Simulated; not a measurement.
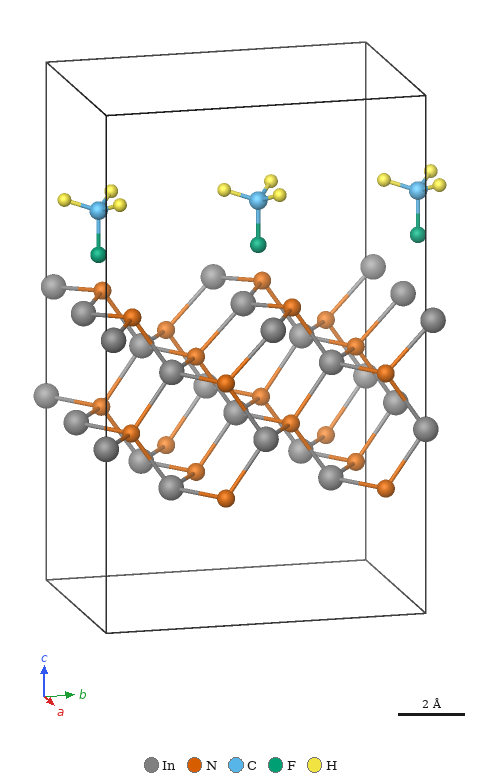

Figure 1. The input geometry (ball-and-stick view of the 1 × 2 repeat of the cell, with the vacuum cut short, seen slightly off an axis). An atom can appear more than once, as a periodic image.

## In$_{8}$H$_{3}$CN$_{8}$F: geometry relaxation (part 1 of 3)

In$_{8}$H$_{3}$CN$_{8}$F (slab, 21 atoms in the cell), computed with DFT PBE+D3(BJ), scalar-relativistic, plane waves, PAW, no spin polarisation.

The structure derives from a Materials Project entry. The input holds or restrains some coordinates. Forces given for the steps count only the free coordinates. It belongs to a series of runs on one base structure; here: 1 CH3F a cell, upright, over a bridge In-In site.

The input
```yaml
crystal:
  lattice:
    - [7.0902748289, 0.0, 0.0]
    - [0.0, 5.013581412, 0.0]
    - [0.0, 0.0, 25.0690061217]
  atoms:
    - { symbol: In, position: [0.25, 0.5, 0.319119153] }
    - { symbol: In, position: [0.75, 0.5, 0.319119153] }
    - { symbol: "N", position: [0.5, 0.75, 0.319119153] }
    - { symbol: "N", position: [0.0, 0.75, 0.319119153] }
    - { symbol: In, position: [0.5, 0.0, 0.389826731] }
    - { symbol: In, position: [0.0, 0.0, 0.389826731] }
    - { symbol: "N", position: [0.75, 0.25, 0.389826731] }
    - { symbol: "N", position: [0.25, 0.25, 0.389826731] }
    - { symbol: In, position: [0.75, 0.5046396975, 0.4627230262] }
    - { symbol: In, position: [0.25, 0.5046396975, 0.4627230262] }
    - { symbol: "N", position: [0.0, 0.7493104233, 0.4625677734] }
    - { symbol: "N", position: [0.5, 0.7493104233, 0.4625677734] }
    - { symbol: In, position: [0.0, 0.0453539912, 0.5249746109] }
    - { symbol: In, position: [0.5, 0.0453539912, 0.5249746109] }
    - { symbol: "N", position: [0.25, 0.2571655059, 0.5342724247] }
    - { symbol: "N", position: [0.75, 0.2571655059, 0.5342724247] }
    - { symbol: C, position: [0.75, 0.0453539912, 0.6699578996] }
    - { symbol: F, position: [0.75, 0.0453539912, 0.6148500108] }
    - { symbol: H, position: [0.6312572112, 0.1691578445, 0.6847091824] }
    - { symbol: H, position: [0.7335658627, -0.1619795054, 0.6847091824] }
    - { symbol: H, position: [0.8851769262, 0.1288836344, 0.6847091824] }
basis:
  ecutwfc: 420
kpoints:
  mp_grid: { grid: [3, 4, 1] }
hamiltonian:
  xc: pbe
  dispersion: d3bj
scf:
  occupations: { method: gaussian, width: 0.1 }
output:
  forces: true
  eigenvalues: true
  write_density: true
  write_potential: true
  elf: true
  volumetric_format: npy
relax:
  adjacent_minimum: "off"
  f_tol: 0.04
  max_steps: 100
  constraints: [{ sites: [0, 1, 2, 3, 4, 5, 6, 7] }]
efield:
  axis: 3
  dipole_correction: true
  ramp_width: 0.04
```

Run on 4 threads of Arm Neoverse V1, 24 GiB of memory available, shared host.

Launch command:
```bash
dft run input.yaml --threads 4 --pin off --max-ram 10240MiB --backend cpu --events-out ev --progress --plain --runs-dir out
```

The program's output
```
Engine: dft, aarch64-unknown-linux-gnu
Pseudopotentials: kind: paw
Pseudopotential: In, paw, valence charge 13, recommended cutoff 420 eV (normal), In.paw
Pseudopotential: N, paw, valence charge 5, recommended cutoff 420 eV (normal), N.paw
Pseudopotential: C, paw, valence charge 4, recommended cutoff 420 eV (normal), C.paw
Pseudopotential: F, paw, valence charge 7, recommended cutoff 420 eV (normal), F.paw
Pseudopotential: H, paw, valence charge 1, recommended cutoff 420 eV (normal), H.paw
Functional definition: PBE
  parameter kappa = 0.804
  parameter beta = 0.06672455060314922
  exchange = pbe_x(kappa = kappa, mu = beta*pi^2/3)
  correlation = pbe_c(beta = beta)
Crystal: 21 atoms, lattice volume = 891.145 Å³
Basis set: ecut = 420 eV, 17477 PW (Γ), exchange–correlation on 96×72×360 points (8 copies of the dense FFT grid, shifted against one another)
Bands: 100, of which v1, the nominal top of the filled ones, is band 79 counted from 1 (78 counted from 0)
Symmetry: 1 space group operations
Space group: P1 (ITA 1), of the structure as read, at distance tolerance 9.6e-5 Å
k-points: 7 of 12 (time reversal used)
Non-local potential: In, projectors of the file, l = 0: 2, l = 1: 2, l = 2: 2, l = 3: 2
Non-local potential: N, projectors of the file, l = 0: 2, l = 1: 2, l = 2: 1
Non-local potential: C, projectors of the file, l = 0: 2, l = 1: 2, l = 2: 1
Non-local potential: F, projectors of the file, l = 0: 2, l = 1: 2, l = 2: 1
Non-local potential: H, projectors of the file, l = 0: 2, l = 1: 1
PAW form: soft (Blöchl's): semilocal exchange-correlation on the pseudo side does not see the compensation charge
PAW one-centre angular grid: In, 590 points (default); XC on 64 Gauss nodes
PAW one-centre angular grid: N, 110 points (default); XC on 64 Gauss nodes
PAW one-centre angular grid: C, 110 points (default); XC on 64 Gauss nodes
PAW one-centre angular grid: F, 110 points (default); XC on 64 Gauss nodes
PAW one-centre angular grid: H, 110 points (default); XC on 64 Gauss nodes
Initial density: superposition of atomic densities (neutral atoms: chi_scale 0, normalization atom), corrected by the library's trained network
Initial wavefunctions: pseudopotential atomic-orbital guess
Functional: x = pbe(κ = 0.804, μ = 0.2195149727645171), c = pbe(β = 0.06672455060314922)
SCF iter   1: F=—  HF=-48956.041677 eV  |F-HF|=—  |Δ(HF+E_count)|=         —  Δρ=2.42e-3  dr2=1.22e-1  ethr=1.77e-3  p=0.046 e·Å  D=9.27e-3 V/Å  ΔV_dip=-0.23 eV  dr2_dipole=2.75e-2  V_vac-E_F(+/−)=4.52/4.75 eV  ⟨swp⟩=6.3  Hψ=3035  notcnv=0  defer=27
efield: sawtooth ramp at fractional position 0.9819 (placed from the atoms, in the widest stretch of the axis that holds none; the zero of the levels goes with the place), width 0.0400; the density the first Hamiltonian is built on has a dipole p = 0.046 e·Å; the dipole correction subtracts the counter field D = 9.27e-3 V/Å, which shifts the + side's vacuum level by -0.23 eV against the − side's; the planar-averaged density in the ramp window peaks in size at 1.2e-5 e/Å³
preconditioner: auto → Resta (q_TF=auto, 2.045 Å⁻¹)  ε∞=2.3  [insulator: Δε(μ)=0.431 eV  Ē_g=13.850 eV  σ=0.100 eV  W_gap=1.00  n_scr=134 (ndim 8)  ℏωp=15.5 eV  f_vac=0.619  D(μ)=0.02/eV (n_scr^D=0)  ε∞_Penn≈2.3  vacuum switching on, ρ_ref=1.4e-2 e/Å³]
SCF iter   2: F=—  HF=-48956.010142 eV  |F-HF|=—  |Δ(HF+E_count)|=   3.15e-2  Δρ=2.05e-3  dr2=8.90e-2  ethr=7.75e-5  p=0.229 e·Å  D=4.66e-2 V/Å  ΔV_dip=-1.17 eV  dr2_dipole=5.01e-3  V_vac-E_F(+/−)=3.59/4.76 eV  ⟨swp⟩=2.0  Hψ=1021  notcnv=0  defer=91
SCF iter   3: F=—  HF=-48956.017782 eV  |F-HF|=—  |Δ(HF+E_count)|=   7.64e-3  Δρ=2.42e-3  dr2=1.68e-1  ethr=5.64e-5  p=0.206 e·Å  D=4.19e-2 V/Å  ΔV_dip=-1.05 eV  dr2_dipole=4.86e-2  V_vac-E_F(+/−)=3.52/4.57 eV  ⟨swp⟩=2.0  Hψ=1093  notcnv=0  defer=91  recentre
SCF iter   4: F=—  HF=-48955.999892 eV  |F-HF|=—  |Δ(HF+E_count)|=   1.79e-2  Δρ=5.94e-4  dr2=6.32e-3  ethr=5.64e-5  p=0.292 e·Å  D=5.93e-2 V/Å  ΔV_dip=-1.49 eV  dr2_dipole=5.83e-4  V_vac-E_F(+/−)=3.18/4.67 eV  ⟨swp⟩=2.0  Hψ=870  notcnv=0  defer=91
SCF iter   5: F=—  HF=-48956.000018 eV  |F-HF|=—  |Δ(HF+E_count)|=   1.25e-4  Δρ=3.30e-4  dr2=1.11e-3  ethr=4.00e-6  p=0.302 e·Å  D=6.13e-2 V/Å  ΔV_dip=-1.54 eV  dr2_dipole=1.83e-5  V_vac-E_F(+/−)=3.11/4.65 eV  ⟨swp⟩=2.0  Hψ=736  notcnv=0  defer=91
SCF iter   6: F=—  HF=-48955.999986 eV  |F-HF|=—  |Δ(HF+E_count)|=   3.16e-5  Δρ=1.50e-4  dr2=1.85e-4  ethr=7.04e-7  p=0.306 e·Å  D=6.21e-2 V/Å  ΔV_dip=-1.56 eV  dr2_dipole=3.36e-6  V_vac-E_F(+/−)=3.09/4.65 eV  ⟨swp⟩=2.0  Hψ=911  notcnv=0  defer=93
SCF iter   7: F=-48955.999993 eV  HF=-48955.999992 eV  |F-HF|=2.77e-7  |Δ(HF+E_count)|=   6.21e-6  Δρ=5.11e-5  dr2=2.15e-5  ethr=2.53e-8  p=0.306 e·Å  D=6.20e-2 V/Å  ΔV_dip=-1.56 eV  dr2_dipole=2.53e-8  V_vac-E_F(+/−)=3.09/4.64 eV  ⟨swp⟩=24.1  Hψ=7836  notcnv=0
SCF 1 converged in 7 iterations: F = -48955.999993 eV  dr2 = 2.15e-5
  greatest PAW one-centre occupation: 0.984 electrons in one spin orbital (limit 2), on the In atom at site 13 (counted from 0), in its partial waves of l = 2
relax step   1: F+E_penalty+E_count = -48955.99999262 eV  Δ(F+E_penalty+E_count) = +0.000e0 eV  max|allowed force component| = 1.306e0 eV/Å  Δτ_max = 0.0000 Å  (7 SCF iters, dr2 threshold 4.00e-5 eV, accepted)
Initial density: handed on by an earlier stage of this run
Initial wavefunctions: those handed on with the density
iter 1 solved again at ethr=4.05e-4 eV; its pass at ethr=3.10e-3 eV (dr2=6.40e-1 eV) is discarded
SCF iter   1: F=—  HF=-48956.414303 eV  |F-HF|=—  |Δ(HF+E_count)|=         —  Δρ=1.51e-2  dr2=6.43e-1  ethr=4.05e-4  p=0.305 e·Å  D=6.20e-2 V/Å  ΔV_dip=-1.56 eV  dr2_dipole=1.10e-3  V_vac-E_F(+/−)=3.10/4.66 eV  ⟨swp⟩=1.1  Hψ=2843  notcnv=0  defer=91
efield: sawtooth ramp at fractional position 0.9819 (handed on by an earlier solve), width 0.0400; the density the first Hamiltonian is built on has a dipole p = 0.305 e·Å; the dipole correction subtracts the counter field D = 6.20e-2 V/Å, which shifts the + side's vacuum level by -1.56 eV against the − side's; the planar-averaged density in the ramp window peaks in size at 1.5e-6 e/Å³
preconditioner: auto → Resta (q_TF=auto, 2.045 Å⁻¹)  ε∞=2.3  [insulator: Δε(μ)=0.392 eV  Ē_g=13.633 eV  σ=0.100 eV  W_gap=0.99  n_scr=134 (ndim 8)  ℏωp=15.5 eV  f_vac=0.619  D(μ)=0.05/eV (n_scr^D=0)  ε∞_Penn≈2.3  vacuum switching on, ρ_ref=1.3e-2 e/Å³]
SCF iter   2: F=—  HF=-48956.306715 eV  |F-HF|=—  |Δ(HF+E_count)|=   1.08e-1  Δρ=7.21e-3  dr2=1.81e-1  ethr=4.05e-4  p=0.278 e·Å  D=5.65e-2 V/Å  ΔV_dip=-1.42 eV  dr2_dipole=3.92e-3  V_vac-E_F(+/−)=3.18/4.60 eV  ⟨swp⟩=2.0  Hψ=1190  notcnv=0  defer=91
SCF iter   3: F=—  HF=-48956.322933 eV  |F-HF|=—  |Δ(HF+E_count)|=   1.62e-2  Δρ=4.41e-3  dr2=2.78e-1  ethr=1.14e-4  p=0.329 e·Å  D=6.69e-2 V/Å  ΔV_dip=-1.68 eV  dr2_dipole=3.51e-2  V_vac-E_F(+/−)=3.04/4.71 eV  ⟨swp⟩=2.1  Hψ=1390  notcnv=0  defer=102
SCF iter   4: F=—  HF=-48956.296665 eV  |F-HF|=—  |Δ(HF+E_count)|=   2.63e-2  Δρ=1.62e-3  dr2=4.72e-2  ethr=1.14e-4  p=0.262 e·Å  D=5.32e-2 V/Å  ΔV_dip=-1.33 eV  dr2_dipole=1.26e-2  V_vac-E_F(+/−)=3.26/4.60 eV  ⟨swp⟩=2.0  Hψ=826  notcnv=0  defer=102
SCF iter   5: F=—  HF=-48956.292633 eV  |F-HF|=—  |Δ(HF+E_count)|=   4.03e-3  Δρ=7.37e-4  dr2=4.94e-3  ethr=2.99e-5  p=0.297 e·Å  D=6.03e-2 V/Å  ΔV_dip=-1.51 eV  dr2_dipole=1.00e-4  V_vac-E_F(+/−)=3.14/4.65 eV  ⟨swp⟩=1.7  Hψ=814  notcnv=0  defer=103
SCF iter   6: F=—  HF=-48956.292249 eV  |F-HF|=—  |Δ(HF+E_count)|=   3.84e-4  Δρ=2.88e-4  dr2=3.73e-4  ethr=3.13e-6  p=0.299 e·Å  D=6.07e-2 V/Å  ΔV_dip=-1.52 eV  dr2_dipole=8.25e-7  V_vac-E_F(+/−)=3.12/4.64 eV  ⟨swp⟩=2.0  Hψ=734  notcnv=0  defer=103
SCF iter   7: F=-48956.292268 eV  HF=-48956.292284 eV  |F-HF|=1.56e-5  |Δ(HF+E_count)|=   3.53e-5  Δρ=7.54e-5  dr2=4.33e-5  ethr=6.33e-8  p=0.304 e·Å  D=6.17e-2 V/Å  ΔV_dip=-1.55 eV  dr2_dipole=2.65e-9  V_vac-E_F(+/−)=3.09/4.64 eV  ⟨swp⟩=20.7  Hψ=7144  notcnv=0
SCF 2 converged in 7 iterations: F = -48956.292268 eV  dr2 = 4.33e-5
  greatest PAW one-centre occupation: 0.984 electrons in one spin orbital (limit 2), on the In atom at site 5 (counted from 0), in its partial waves of l = 2
relax step   2: F+E_penalty+E_count = -48956.29226838 eV  Δ(F+E_penalty+E_count) = -2.923e-1 eV  max|allowed force component| = 4.189e-1 eV/Å  Δτ_max = 0.1945 Å  (7 SCF iters, dr2 threshold 1.00e-4 eV, accepted)
[... from here on the SCF iterations and repeated set-up lines of each step are left out, up to the last step ...]
SCF 3 converged in 8 iterations: F = -48956.375732 eV  dr2 = 7.28e-6
relax step   3: F+E_penalty+E_count = -48956.37573173 eV  Δ(F+E_penalty+E_count) = -8.346e-2 eV  max|allowed force component| = 1.815e-1 eV/Å  Δτ_max = 0.1962 Å  (8 SCF iters, dr2 threshold 1.10e-5 eV, accepted)
SCF 4 converged in 8 iterations: F = -48956.428076 eV  dr2 = 7.78e-7
relax step   4: F+E_penalty+E_count = -48956.42807584 eV  Δ(F+E_penalty+E_count) = -5.234e-2 eV  max|allowed force component| = 4.617e-1 eV/Å  Δτ_max = 0.1950 Å  (8 SCF iters, dr2 threshold 3.39e-6 eV, accepted)
SCF 5 converged in 7 iterations: F = -48956.470774 eV  dr2 = 5.74e-6
relax step   5: F+E_penalty+E_count = -48956.47077446 eV  Δ(F+E_penalty+E_count) = -4.270e-2 eV  max|allowed force component| = 2.400e-1 eV/Å  Δτ_max = 0.2000 Å  (7 SCF iters, dr2 threshold 4.00e-5 eV, accepted)
SCF 6 converged in 7 iterations: F = -48956.501764 eV  dr2 = 6.69e-6
relax step   6: F+E_penalty+E_count = -48956.50176358 eV  Δ(F+E_penalty+E_count) = -3.099e-2 eV  max|allowed force component| = 3.050e-1 eV/Å  Δτ_max = 0.1916 Å  (7 SCF iters, dr2 threshold 1.56e-5 eV, accepted)
SCF 7 converged in 7 iterations: F = -48956.530482 eV  dr2 = 8.43e-6
relax step   7: F+E_penalty+E_count = -48956.53048167 eV  Δ(F+E_penalty+E_count) = -2.872e-2 eV  max|allowed force component| = 6.377e-2 eV/Å  Δτ_max = 0.1698 Å  (7 SCF iters, dr2 threshold 2.51e-5 eV, accepted)
SCF 8 converged in 10 iterations: F = -48956.543899 eV  dr2 = 4.71e-8
relax step   8: F+E_penalty+E_count = -48956.54389931 eV  Δ(F+E_penalty+E_count) = -1.342e-2 eV  max|allowed force component| = 4.736e-2 eV/Å  Δτ_max = 0.1605 Å  (10 SCF iters, accepted)
SCF 9 converged in 9 iterations: F = -48956.552396 eV  dr2 = 8.37e-8
relax step   9: F+E_penalty+E_count = -48956.55239580 eV  Δ(F+E_penalty+E_count) = -8.496e-3 eV  max|allowed force component| = 6.860e-2 eV/Å  Δτ_max = 0.0947 Å  (9 SCF iters, accepted)
SCF 10 converged in 9 iterations: F = -48956.567087 eV  dr2 = 1.81e-6
relax step  10: F+E_penalty+E_count = -48956.56708748 eV  Δ(F+E_penalty+E_count) = -1.469e-2 eV  max|allowed force component| = 2.562e-1 eV/Å  Δτ_max = 0.1950 Å  (9 SCF iters, dr2 threshold 2.60e-6 eV, accepted)
SCF 11 converged in 7 iterations: F = -48956.581097 eV  dr2 = 3.10e-5
relax step  11: F+E_penalty+E_count = -48956.58109727 eV  Δ(F+E_penalty+E_count) = -1.401e-2 eV  max|allowed force component| = 3.139e-1 eV/Å  Δτ_max = 0.1960 Å  (7 SCF iters, dr2 threshold 6.56e-5 eV, accepted)
SCF 12 converged in 7 iterations: F = -48956.598329 eV  dr2 = 4.16e-6
relax step  12: F+E_penalty+E_count = -48956.59832933 eV  Δ(F+E_penalty+E_count) = -1.723e-2 eV  max|allowed force component| = 2.223e-1 eV/Å  Δτ_max = 0.1951 Å  (7 SCF iters, dr2 threshold 9.85e-5 eV, accepted)
SCF 13 converged in 7 iterations: F = -48956.614772 eV  dr2 = 4.71e-6
relax step  13: F+E_penalty+E_count = -48956.61477188 eV  Δ(F+E_penalty+E_count) = -1.644e-2 eV  max|allowed force component| = 1.912e-1 eV/Å  Δτ_max = 0.1923 Å  (7 SCF iters, dr2 threshold 2.48e-5 eV, accepted)
SCF 14 converged in 7 iterations: F = -48956.629623 eV  dr2 = 3.15e-6
relax step  14: F+E_penalty+E_count = -48956.62962316 eV  Δ(F+E_penalty+E_count) = -1.485e-2 eV  max|allowed force component| = 1.532e-1 eV/Å  Δτ_max = 0.1986 Å  (7 SCF iters, dr2 threshold 1.83e-5 eV, accepted)
SCF 15 converged in 7 iterations: F = -48956.643427 eV  dr2 = 8.57e-6
relax step  15: F+E_penalty+E_count = -48956.64342713 eV  Δ(F+E_penalty+E_count) = -1.380e-2 eV  max|allowed force component| = 1.728e-1 eV/Å  Δτ_max = 0.1950 Å  (7 SCF iters, dr2 threshold 1.51e-5 eV, accepted)
SCF 16 converged in 7 iterations: F = -48956.655643 eV  dr2 = 5.24e-6
relax step  16: F+E_penalty+E_count = -48956.65564256 eV  Δ(F+E_penalty+E_count) = -1.222e-2 eV  max|allowed force component| = 1.175e-1 eV/Å  Δτ_max = 0.1947 Å  (7 SCF iters, dr2 threshold 1.92e-5 eV, accepted)
SCF 17 converged in 8 iterations: F = -48956.666723 eV  dr2 = 1.54e-6
relax step  17: F+E_penalty+E_count = -48956.66672305 eV  Δ(F+E_penalty+E_count) = -1.108e-2 eV  max|allowed force component| = 8.097e-2 eV/Å  Δτ_max = 0.1951 Å  (8 SCF iters, dr2 threshold 6.37e-6 eV, accepted)
SCF 18 converged in 8 iterations: F = -48956.675798 eV  dr2 = 2.17e-6
relax step  18: F+E_penalty+E_count = -48956.67579778 eV  Δ(F+E_penalty+E_count) = -9.075e-3 eV  max|allowed force component| = 4.177e-2 eV/Å  Δτ_max = 0.1949 Å  (8 SCF iters, dr2 threshold 3.03e-6 eV, accepted)
SCF 19 converged in 11 iterations: F = -48956.684166 eV  dr2 = 5.38e-9
relax step  19: F+E_penalty+E_count = -48956.68416608 eV  Δ(F+E_penalty+E_count) = -8.368e-3 eV  max|allowed force component| = 1.006e-1 eV/Å  Δτ_max = 0.1925 Å  (11 SCF iters, accepted)
SCF 20 converged in 8 iterations: F = -48956.692986 eV  dr2 = 9.52e-7
relax step  20: F+E_penalty+E_count = -48956.69298640 eV  Δ(F+E_penalty+E_count) = -8.820e-3 eV  max|allowed force component| = 1.581e-1 eV/Å  Δτ_max = 0.1925 Å  (8 SCF iters, dr2 threshold 2.69e-6 eV, accepted)
SCF 21 converged in 6 iterations: F = -48956.702212 eV  dr2 = 2.36e-5
relax step  21: F+E_penalty+E_count = -48956.70221230 eV  Δ(F+E_penalty+E_count) = -9.226e-3 eV  max|allowed force component| = 1.732e-1 eV/Å  Δτ_max = 0.1943 Å  (6 SCF iters, dr2 threshold 2.50e-5 eV, accepted)
SCF 22 converged in 7 iterations: F = -48956.711117 eV  dr2 = 3.48e-6
relax step  22: F+E_penalty+E_count = -48956.71111681 eV  Δ(F+E_penalty+E_count) = -8.905e-3 eV  max|allowed force component| = 1.684e-1 eV/Å  Δτ_max = 0.1965 Å  (7 SCF iters, dr2 threshold 3.00e-5 eV, accepted)
SCF 23 converged in 7 iterations: F = -48956.718078 eV  dr2 = 7.70e-6
relax step  23: F+E_penalty+E_count = -48956.71807801 eV  Δ(F+E_penalty+E_count) = -6.961e-3 eV  max|allowed force component| = 1.780e-1 eV/Å  Δτ_max = 0.1950 Å  (7 SCF iters, dr2 threshold 2.68e-5 eV, accepted)
SCF 24 converged in 7 iterations: F = -48956.722062 eV  dr2 = 4.43e-6
relax step  24: F+E_penalty+E_count = -48956.72206157 eV  Δ(F+E_penalty+E_count) = -3.984e-3 eV  max|allowed force component| = 2.440e-1 eV/Å  Δτ_max = 0.1942 Å  (7 SCF iters, dr2 threshold 2.99e-5 eV, accepted)
SCF 25 converged in 6 iterations: F = -48956.726114 eV  dr2 = 3.30e-5
relax step  25: F+E_penalty+E_count = -48956.72611432 eV  Δ(F+E_penalty+E_count) = -4.053e-3 eV  max|allowed force component| = 1.324e-1 eV/Å  Δτ_max = 0.0705 Å  (6 SCF iters, dr2 threshold 5.96e-5 eV, accepted)
SCF 26 converged in 7 iterations: F = -48956.729100 eV  dr2 = 4.71e-6
relax step  26: F+E_penalty+E_count = -48956.72910016 eV  Δ(F+E_penalty+E_count) = -2.986e-3 eV  max|allowed force component| = 2.567e-2 eV/Å  Δτ_max = 0.0983 Å  (7 SCF iters, dr2 threshold 5.17e-6 eV, accepted)
SCF 27 converged in 5 iterations: F = -48956.729103 eV  dr2 = 6.94e-8
relax step  27: F+E_penalty+E_count = -48956.72910285 eV  Δ(F+E_penalty+E_count) = -2.690e-6 eV  max|allowed force component| = 2.515e-2 eV/Å  Δτ_max = 0.0000 Å  (5 SCF iters, accepted)
SCF 28 converged in 13 iterations: F = -48956.731463 eV  dr2 = 4.27e-10
relax step  28: F+E_penalty+E_count = -48956.73146344 eV  Δ(F+E_penalty+E_count) = -2.361e-3 eV  max|allowed force component| = 7.912e-2 eV/Å  Δτ_max = 0.1961 Å  (13 SCF iters, accepted)
SCF 29 converged in 9 iterations: F = -48956.732421 eV  dr2 = 7.36e-7
relax step  29: F+E_penalty+E_count = -48956.73242076 eV  Δ(F+E_penalty+E_count) = -9.573e-4 eV  max|allowed force component| = 1.092e-1 eV/Å  Δτ_max = 0.1884 Å  (9 SCF iters, dr2 threshold 6.01e-6 eV, accepted)
SCF 30 converged in 6 iterations: F = -48956.733105 eV  dr2 = 5.31e-6
```

The PBE+D3(BJ) relaxation behind this (21 atoms in its input) needed 14 min (wall time) on 4 threads of Arm Neoverse V1. The machine was shared, so the time is rough. The program was a development build.
